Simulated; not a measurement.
## Ta₁₂NO: single-point calculation

The run: single-point calculation of Ta₁₂NO (slab, 14 atoms in the cell). Method and program: DFT PBE+D3(BJ), scalar-relativistic, plane waves, PAW, no spin polarisation.

The structure derives from an entry of the Crystallography Open Database. It belongs to a series of runs on one base structure; here: the whole at its places in the relaxed adsorbed structure. Figures and captions count atoms from 1; the log counts them from 0 in places.

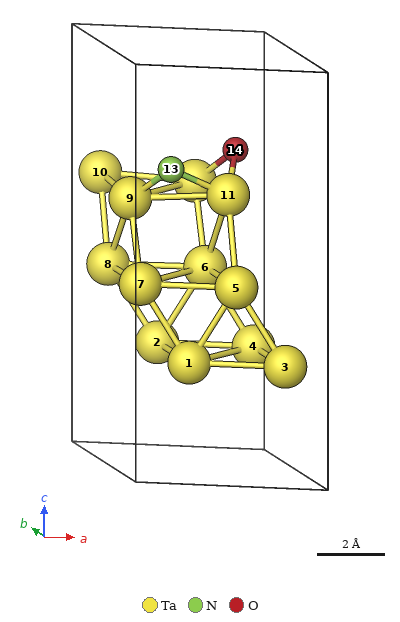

Fig. 1: The structure as given in the input (ball-and-stick view of the cell of the calculation, with the vacuum cut short, seen slightly off an axis; atoms are numbered from 1 in the order of the input). An atom can appear more than once, as a periodic image.

Input file
```yaml
crystal:
  lattice:
    - [5.9136804088, 0.0, 0.0]
    - [-2.9568402044, 5.1213974639, 0.0]
    - [0.0, 0.0, 23.5313998345]
  atoms:
    - { symbol: Ta, position: [0.3333333333, 0.1666666667, 0.3399712748] }
    - { symbol: Ta, position: [0.3333333333, 0.6666666667, 0.3399712748] }
    - { symbol: Ta, position: [0.8333333333, 0.1666666667, 0.3399712748] }
    - { symbol: Ta, position: [0.8333333333, 0.6666666667, 0.3399712748] }
    - { symbol: Ta, position: [0.5788223846, 0.1669082439, 0.4413176142] }
    - { symbol: Ta, position: [0.5810035062, 0.6637609559, 0.4420634428] }
    - { symbol: Ta, position: [0.0794096979, 0.1641180132, 0.4408897055] }
    - { symbol: Ta, position: [0.0780376045, 0.6679339306, 0.4403372365] }
    - { symbol: Ta, position: [0.1161212812, 0.4351290521, 0.5396962993] }
    - { symbol: Ta, position: [0.1274001042, -0.0616720513, 0.5470192155] }
    - { symbol: Ta, position: [0.6256178268, 0.436582482, 0.5493200455] }
    - { symbol: Ta, position: [0.6181930145, -0.0630422269, 0.5410119652] }
    - { symbol: "N", position: [0.2757408989, 0.2775954156, 0.5874633327] }
    - { symbol: O, position: [0.7768351048, 0.7794159104, 0.5918302769] }
basis:
  ecutwfc: 420
kpoints:
  mp_grid: { grid: [4, 4, 1] }
hamiltonian:
  xc: pbe
  dispersion: d3bj
scf:
  occupations: { method: gaussian, width: 0.1 }
output:
  forces: true
  eigenvalues: true
  write_density: true
  volumetric_format: npy
efield:
  axis: 3
  dipole_correction: true
  ramp_width: 0.04
```

Machine: 4 threads of Arm Neoverse V1, 24 GiB of memory available, shared host.

Command:
```bash
dft run input.yaml --threads 4 --pin off --max-ram 10240MiB --backend cpu --events-out ev --progress --plain --runs-dir out
```

Log
```
Engine: dft, aarch64-unknown-linux-gnu
Pseudopotentials: kind: paw
Pseudopotential: Ta, paw, valence charge 13, recommended cutoff 420 eV (normal), Ta.paw
Pseudopotential: N, paw, valence charge 5, recommended cutoff 420 eV (normal), N.paw
Pseudopotential: O, paw, valence charge 6, recommended cutoff 420 eV (normal), O.paw
Functional definition: PBE
  parameter kappa = 0.804
  parameter beta = 0.06672455060314922
  exchange = pbe_x(kappa = kappa, mu = beta*pi^2/3)
  correlation = pbe_c(beta = beta)
Crystal: 14 atoms, lattice volume = 712.679 Å³
Basis set: ecut = 420 eV, 13855 PW (Γ), exchange–correlation on 80×80×320 points (8 copies of the dense FFT grid, shifted against one another)
Bands: 101, of which v1, the nominal top of the filled ones, is band 84 counted from 1 (83 counted from 0)
Symmetry: 1 space group operations
Space group: P1 (ITA 1), of the structure as read, at distance tolerance 8.9e-5 Å
k-points: 10 of 16 (time reversal used)
Non-local potential: Ta, projectors of the file, l = 0: 3, l = 1: 2, l = 2: 2, l = 3: 1
Non-local potential: N, projectors of the file, l = 0: 2, l = 1: 2, l = 2: 1
Non-local potential: O, projectors of the file, l = 0: 2, l = 1: 2, l = 2: 1
PAW form: soft (Blöchl's): semilocal exchange-correlation on the pseudo side does not see the compensation charge
PAW one-centre angular grid: Ta, 590 points (default); XC on 64 Gauss nodes
PAW one-centre angular grid: N, 110 points (default); XC on 64 Gauss nodes
PAW one-centre angular grid: O, 110 points (default); XC on 64 Gauss nodes
Initial density: superposition of atomic densities (neutral atoms: chi_scale 0, normalization atom), corrected by the library's trained network
Initial wavefunctions: pseudopotential atomic-orbital guess
Functional: x = pbe(κ = 0.804, μ = 0.2195149727645171), c = pbe(β = 0.06672455060314922)
SCF iter   1: F=—  HF=-120139.129347 eV  |F-HF|=—  |Δ(HF+E_count)|=         —  Δρ=6.03e-3  dr2=3.91e0  ethr=1.77e-3  p=0.045 e·Å  D=1.14e-2 V/Å  ΔV_dip=-0.27 eV  dr2_dipole=1.39e0  V_vac-E_F(+/−)=4.77/5.04 eV  ⟨swp⟩=9.6  Hψ=5168  notcnv=0
efield: sawtooth ramp at fractional position 0.9459 (placed from the atoms, in the widest stretch of the axis that holds none; the zero of the levels goes with the place), width 0.0400; the density the first Hamiltonian is built on has a dipole p = 0.045 e·Å; the dipole correction subtracts the counter field D = 1.14e-2 V/Å, which shifts the + side's vacuum level by -0.27 eV against the − side's; the planar-averaged density in the ramp window peaks in size at 1.1e-5 e/Å³
preconditioner: auto → LDOS  [metal: Δε(μ)=0.055 eV  Ē_g=4.513 eV  σ=0.100 eV  W_gap=0.29  n_scr=112 (ndim 8)  ℏωp=11.6 eV  f_vac=0.602  D(μ)=7.62/eV (n_scr^D=40)  β→1.0]
SCF iter   2: F=—  HF=-120139.065853 eV  |F-HF|=—  |Δ(HF+E_count)|=   6.35e-2  Δρ=3.82e-3  dr2=1.70e0  ethr=1.77e-3  p=-0.064 e·Å  D=-1.63e-2 V/Å  ΔV_dip=0.38 eV  dr2_dipole=5.01e-1  V_vac-E_F(+/−)=5.03/4.65 eV  ⟨swp⟩=2.5  Hψ=1234  notcnv=0  defer=52
SCF iter   3: F=—  HF=-120139.013610 eV  |F-HF|=—  |Δ(HF+E_count)|=   5.22e-2  Δρ=6.00e-4  dr2=1.48e-2  ethr=1.02e-3  p=-0.039 e·Å  D=-9.83e-3 V/Å  ΔV_dip=0.23 eV  dr2_dipole=5.36e-3  V_vac-E_F(+/−)=5.01/4.77 eV  ⟨swp⟩=2.0  Hψ=976  notcnv=0  defer=84
SCF iter   4: F=—  HF=-120139.017622 eV  |F-HF|=—  |Δ(HF+E_count)|=   4.01e-3  Δρ=3.79e-4  dr2=4.98e-3  ethr=8.85e-6  p=-0.045 e·Å  D=-1.15e-2 V/Å  ΔV_dip=0.27 eV  dr2_dipole=4.07e-4  V_vac-E_F(+/−)=5.03/4.76 eV  ⟨swp⟩=2.1  Hψ=1269  notcnv=0  defer=84
SCF iter   5: F=—  HF=-120139.017276 eV  |F-HF|=—  |Δ(HF+E_count)|=   3.46e-4  Δρ=8.32e-5  dr2=9.87e-5  ethr=2.98e-6  p=-0.045 e·Å  D=-1.15e-2 V/Å  ΔV_dip=0.27 eV  dr2_dipole=5.01e-6  V_vac-E_F(+/−)=5.03/4.75 eV  ⟨swp⟩=2.0  Hψ=1190  notcnv=0  defer=84
SCF iter   6: F=—  HF=-120139.017478 eV  |F-HF|=—  |Δ(HF+E_count)|=   2.02e-4  Δρ=4.18e-5  dr2=8.10e-5  ethr=5.91e-8  p=-0.046 e·Å  D=-1.16e-2 V/Å  ΔV_dip=0.27 eV  dr2_dipole=1.16e-5  V_vac-E_F(+/−)=5.02/4.75 eV  ⟨swp⟩=3.7  Hψ=2178  notcnv=0  defer=52
SCF iter   7: F=—  HF=-120139.017477 eV  |F-HF|=—  |Δ(HF+E_count)|=   1.55e-6  Δρ=1.75e-5  dr2=2.00e-5  ethr=4.85e-8  p=-0.046 e·Å  D=-1.16e-2 V/Å  ΔV_dip=0.27 eV  dr2_dipole=5.23e-6  V_vac-E_F(+/−)=5.02/4.75 eV  ⟨swp⟩=1.1  Hψ=927  notcnv=0  defer=52
SCF iter   8: F=—  HF=-120139.017477 eV  |F-HF|=—  |Δ(HF+E_count)|=   2.21e-7  Δρ=4.57e-6  dr2=1.38e-6  ethr=1.20e-8  p=-0.046 e·Å  D=-1.16e-2 V/Å  ΔV_dip=0.27 eV  dr2_dipole=2.66e-7  V_vac-E_F(+/−)=5.02/4.75 eV  ⟨swp⟩=1.1  Hψ=928  notcnv=0  defer=52
SCF iter   9: F=-120139.017477 eV  HF=-120139.017477 eV  |F-HF|=3.11e-8  |Δ(HF+E_count)|=   1.47e-7  Δρ=1.46e-6  dr2=6.02e-8  ethr=5.99e-11  p=-0.046 e·Å  D=-1.16e-2 V/Å  ΔV_dip=0.27 eV  dr2_dipole=1.74e-10  V_vac-E_F(+/−)=5.02/4.75 eV  ⟨swp⟩=15.8  Hψ=5665  notcnv=0
SCF 1 converged in 9 iterations: F = -120139.017477 eV  dr2 = 6.02e-8
  greatest PAW one-centre occupation: 1.000 electrons in one spin orbital (limit 2), on the Ta atom at site 8 (counted from 0), in its partial waves of l = 0
```

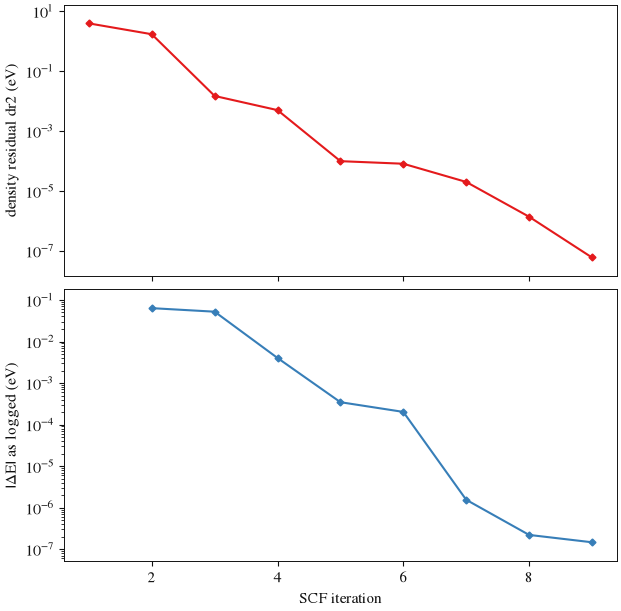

Fig. 2: Convergence of the self-consistent field: density residual dr2 and size of the energy change against the SCF iteration. The residual falls at every step.

```
SCF converged after 9 iterations
Free energy (F): -120139.017477 eV
Harris-Foulkes:  -120139.017477 eV  (|F-HF|=3.11e-8)
Internal energy: -120138.968878 eV  (E = F + TS)
E sigma→0 (E₀):  -120138.993178 eV
Entropy (-TS):   -0.048599 eV (-3.471 meV/atom)
Fermi energy:    2.718163 eV
Dipole field:    D = -0.011614 V/Å  (p = -0.045741 e·Å, saw-weighted, corrected)
Work function:   Φ+ = 5.0238 eV   Φ− = 4.7505 eV
Levels:          The Fermi level and band energies are counted from a zero that moves with the ramp; work functions are not
--- Per-component energies (eV) ---
  E_band       = -3860.100080
  E_kinetic    = 4682.453113
  E_local      = -161448.402778  (includes V_loc(G=0)·N_el)
  E_nonlocal   = 272.183641
  E_hartree    = 78324.008555
  E_xc         = -2745.723581
  E_vxc        = -2605.880744  (∫ρ·V_xc dr)
  E_paw        = -101043.422897  (= ΣΔE_a)
  E_vpaw       = -1407.757505  (= ΣTr[D̂ρ^β])
  E_aug_tail   = 0.004330  (compensation charges beyond the density's cutoff)
  E_efield     = 0.000266  (sawtooth field / dipole correction)
  E_vefield    = -0.654572  (∫n·V_field dr)
  E_ewald      = 61825.345473
  E_disp       = -5.414999  (pairwise vdW)
  E_smearing   = -0.048599  (= −TS)
  E_closure    = 0.000000  (closes the sum)
  Σ components = -120139.017477   (vs F -120139.017477, Δ=0.00e0)
--- Forces (eV/Å), atoms counted from 1 ---
  atom   1  Ta     0.04344764    -0.02388565     0.04459778
  atom   2  Ta     0.04676689     0.03207154    -0.01906299
  atom   3  Ta    -0.04662140    -0.02556239     0.00337328
  atom   4  Ta    -0.05167901     0.01219867    -0.02124584
  atom   5  Ta     0.00124967     0.00075805     0.01048180
  atom   6  Ta     0.00916643     0.00472254    -0.01238197
  atom   7  Ta     0.00013432     0.00487161    -0.01293681
  atom   8  Ta     0.00155703     0.00135663    -0.00029203
  atom   9  Ta    -0.00220495     0.00995610     0.00579755
  atom  10  Ta    -0.00074513     0.00521520    -0.00701049
  atom  11  Ta    -0.00910882    -0.01011086     0.00591235
  atom  12  Ta    -0.00080598    -0.00505171    -0.00109973
  atom  13  N      0.01241177    -0.00281664     0.00482301
  atom  14  O     -0.00359507    -0.00372688    -0.00103672
  max |Σ_I F_I| component: 8.08e-5 eV/Å
--- Band table (eV; the first three rows and the last of 10) ---
  k-point 0: bands = ["-65.1621", "-65.0434", "-64.8976", "-64.8868", "-64.8224", "-64.8177", "-64.8153", "-64.6718", "-64.5920", "-64.5437", "-64.5271", "-64.5023", "-32.2986", "-32.0797", "-31.9125", "-31.8949", "-31.8734", "-31.8294", "-31.8201", "-31.7801", "-31.7110", "-31.6960", "-31.6385", "-31.5890", "-31.5624", "-31.4817", "-31.4604", "-31.3488", "-31.3109", "-31.2690", "-31.2210", "-31.1935", "-31.1779", "-31.1610", "-31.1176", "-31.0700", "-31.0033", "-30.9878", "-30.9116", "-30.9001", "-30.8978", "-30.8829", "-30.8686", "-30.8496", "-30.8390", "-30.8031", "-30.6878", "-30.6541", "-16.7268", "-11.6256", "-4.5675", "-3.5744", "-3.5504", "-3.2683", "-2.6276", "-2.0920", "-1.6381", "-1.5763", "-1.3645", "-1.3093", "-1.1801", "-1.0794", "-0.9587", "-0.9490", "-0.7151", "-0.5791", "-0.1274", "0.3228", "0.4037", "0.7642", "0.9202", "1.3573", "1.4299", "1.6249", "1.8559", "2.0577", "2.1442", "2.2093", "2.4706", "2.7414", "3.1096", "3.4068", "3.5202", "3.6053", "3.6826", "3.7169", "3.8361", "3.9712", "4.0938", "4.2035", "4.2922", "4.3668", "4.4414", "4.5406", "4.7017", "4.9724", "5.2649", "5.4126", "5.5415", "5.7688", "5.7902"]
  k-point 1: bands = ["-65.1598", "-65.0448", "-64.8974", "-64.8774", "-64.8312", "-64.8180", "-64.8160", "-64.6724", "-64.5840", "-64.5486", "-64.5284", "-64.5045", "-32.1891", "-32.0104", "-31.8637", "-31.8444", "-31.8249", "-31.7978", "-31.7685", "-31.7152", "-31.6755", "-31.6456", "-31.6286", "-31.5868", "-31.5672", "-31.5459", "-31.4562", "-31.3989", "-31.2864", "-31.2461", "-31.2203", "-31.2093", "-31.1773", "-31.1736", "-31.1599", "-31.1411", "-31.0484", "-31.0377", "-31.0124", "-30.9464", "-30.9281", "-30.9185", "-30.8899", "-30.8486", "-30.8293", "-30.8074", "-30.7787", "-30.6916", "-16.7021", "-11.5693", "-4.1022", "-3.4919", "-3.3460", "-3.0295", "-2.3869", "-1.8592", "-1.7416", "-1.6016", "-1.4109", "-0.9978", "-0.8238", "-0.7143", "-0.6144", "-0.5168", "-0.3892", "-0.2224", "0.1879", "0.4886", "0.5925", "0.8986", "0.9973", "1.2384", "1.5344", "1.6819", "1.7767", "1.9045", "2.1076", "2.1444", "2.1977", "2.3689", "2.6230", "2.8415", "3.0593", "3.1905", "3.3326", "3.4058", "3.5098", "3.6000", "3.6867", "3.8280", "3.9542", "4.1400", "4.2725", "4.4500", "4.6032", "4.6804", "4.7539", "5.1192", "5.3026", "5.6568", "5.8789"]
  k-point 2: bands = ["-65.1575", "-65.0462", "-64.8973", "-64.8551", "-64.8534", "-64.8180", "-64.8162", "-64.6730", "-64.5668", "-64.5631", "-64.5295", "-64.5065", "-31.9715", "-31.9335", "-31.8680", "-31.7938", "-31.7784", "-31.7576", "-31.7311", "-31.6918", "-31.6791", "-31.6699", "-31.5915", "-31.5730", "-31.5565", "-31.4760", "-31.4261", "-31.3427", "-31.3387", "-31.3087", "-31.2657", "-31.2641", "-31.2023", "-31.1589", "-31.1453", "-31.1150", "-31.0982", "-31.0911", "-31.0871", "-31.0655", "-31.0265", "-30.9926", "-30.9098", "-30.8921", "-30.8426", "-30.7996", "-30.7640", "-30.7475", "-16.6774", "-11.5125", "-3.5889", "-3.1621", "-3.0463", "-2.7374", "-2.5160", "-2.0632", "-1.6962", "-1.4210", "-0.9666", "-0.8696", "-0.4208", "-0.3818", "-0.1567", "-0.0830", "0.3369", "0.4617", "0.6971", "0.7067", "1.0180", "1.0414", "1.2186", "1.2715", "1.3154", "1.3482", "1.5590", "1.5990", "1.7779", "1.8415", "1.9136", "2.0380", "2.3308", "2.3427", "2.4797", "2.5091", "2.5838", "2.6154", "2.9661", "3.2071", "3.4864", "3.5054", "3.8069", "3.9201", "4.3199", "4.3824", "4.6033", "4.7565", "4.8782", "5.0004", "5.2812", "5.2941", "5.3725"]
  k-point 9: bands = ["-65.1598", "-65.0414", "-64.9005", "-64.8551", "-64.8495", "-64.8219", "-64.8163", "-64.6723", "-64.5704", "-64.5613", "-64.5284", "-64.5057", "-32.1745", "-31.8558", "-31.7846", "-31.7467", "-31.7153", "-31.6850", "-31.6632", "-31.6473", "-31.6256", "-31.6078", "-31.5697", "-31.5595", "-31.5387", "-31.5098", "-31.4772", "-31.4459", "-31.4136", "-31.3867", "-31.3806", "-31.3518", "-31.3088", "-31.2473", "-31.1914", "-31.1031", "-31.0491", "-31.0422", "-31.0157", "-31.0099", "-30.9814", "-30.9593", "-30.8735", "-30.8601", "-30.8316", "-30.7990", "-30.7946", "-30.7496", "-16.6770", "-11.4942", "-3.8871", "-3.2590", "-2.9537", "-2.6796", "-2.5193", "-1.9778", "-1.2903", "-1.2385", "-1.0836", "-0.7478", "-0.4779", "-0.3968", "-0.2333", "-0.0767", "0.1509", "0.7331", "0.7963", "0.8311", "0.8599", "1.1580", "1.2267", "1.3996", "1.4453", "1.4510", "1.5976", "1.6402", "1.7188", "1.7948", "1.9352", "2.0261", "2.1193", "2.1355", "2.1552", "2.1854", "2.2156", "2.2949", "2.5398", "3.1299", "3.2469", "3.3616", "3.6406", "4.4386", "4.4830", "4.5934", "4.6468", "4.9901", "5.0476", "5.0865", "5.3729", "5.4720", "5.5414"]
```

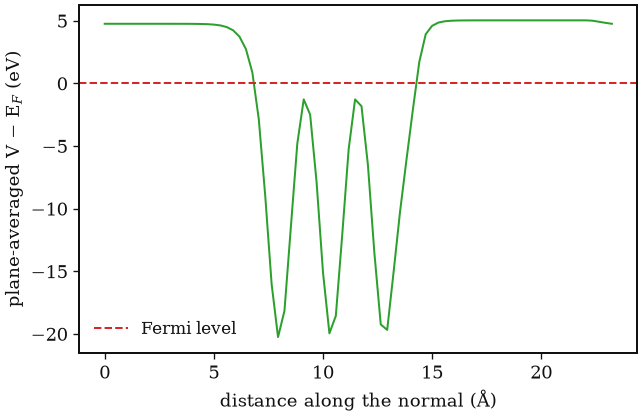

Fig. 3: Plane average of the electrostatic potential energy of an electron across the cell, from the Fermi level. The vacuum level lies 5.02 eV above the Fermi level on the upper side and 4.75 eV on the lower.

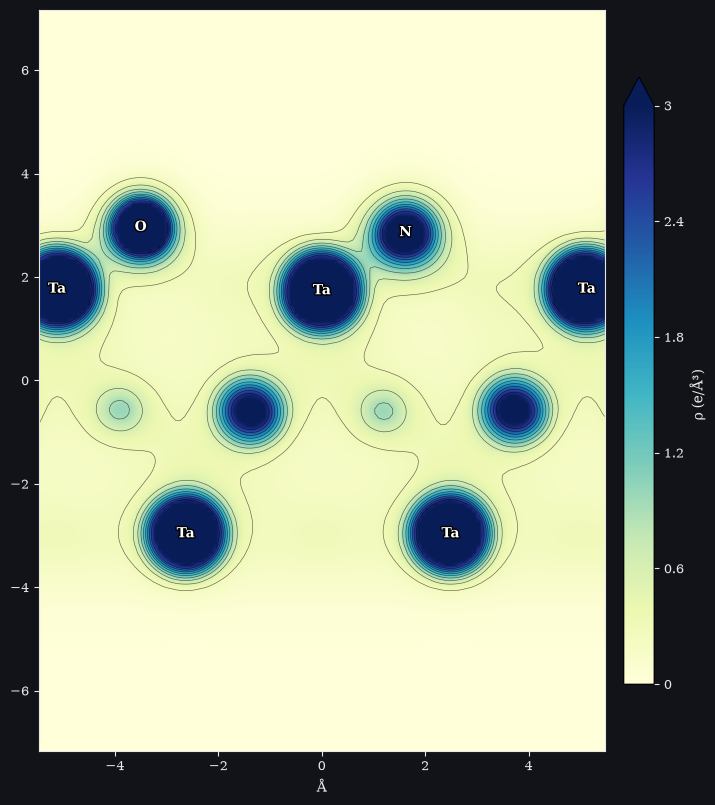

Fig. 4: Valence pseudo-density on the (110) plane of the calculation cell, a cut from vacuum to vacuum. Ta–N (1.98 Å): ρ at the midpoint is about 1 e/Å³. Ta–O (2.01 Å): ρ is about 0.86 e/Å³ halfway. The density dies away to nearly zero in the vacuum. In a PAW calculation such maps are meaningful between the atoms, not at the nuclei.

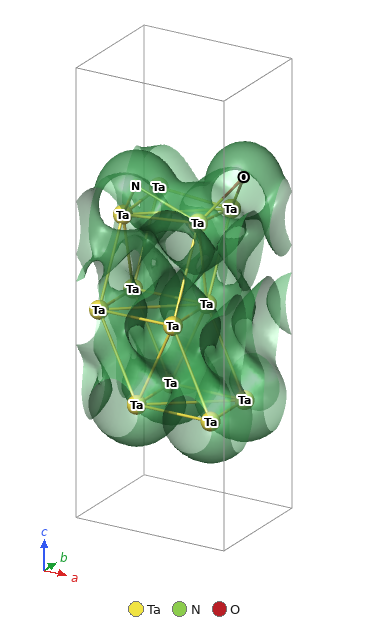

Fig. 5: Isosurface of the valence electron density at 0.3 e/Å³ (green), seen slightly off an axis. Sticks mark near contacts. At this value the density is joined into sheets; it holds about 85 % of the electrons treated as valence (semicore included). On the grid the lowest density along these lines, outside the cores, is 0.97 e/Å³ (Ta–N, 1.98 Å), 0.82 e/Å³ (Ta–O, 2.01 Å), 0.37 e/Å³ (Ta–Ta, 2.77 Å) and 0.68 e/Å³ (Ta–O, 2.08 Å).

Summary

```json
{"quantity": "outcome", "value": "converged"}
{"quantity": "electrons treated", "value": "167"}
{"quantity": "free energy", "value": "−120139.0175 eV"}
{"quantity": "work function, top face", "value": "5.02 eV"}
{"quantity": "work function, bottom face", "value": "4.75 eV"}
{"quantity": "Fermi energy", "value": "2.718 eV"}
{"quantity": "gap on the k-point mesh", "value": "none (metallic)"}
{"quantity": "work function (upper face)", "value": "5.02 eV"}
{"quantity": "largest force (length of the vector)", "value": "0.067 eV/Å"}
{"quantity": "wall time", "value": "19 s (CPU time 74 s)"}
{"quantity": "peak memory", "value": "1.8 GiB"}
```

Remarks

Spin–orbit coupling is left out, which matters for Ta. The cell holds an odd number of electrons but the run has no spin polarisation.
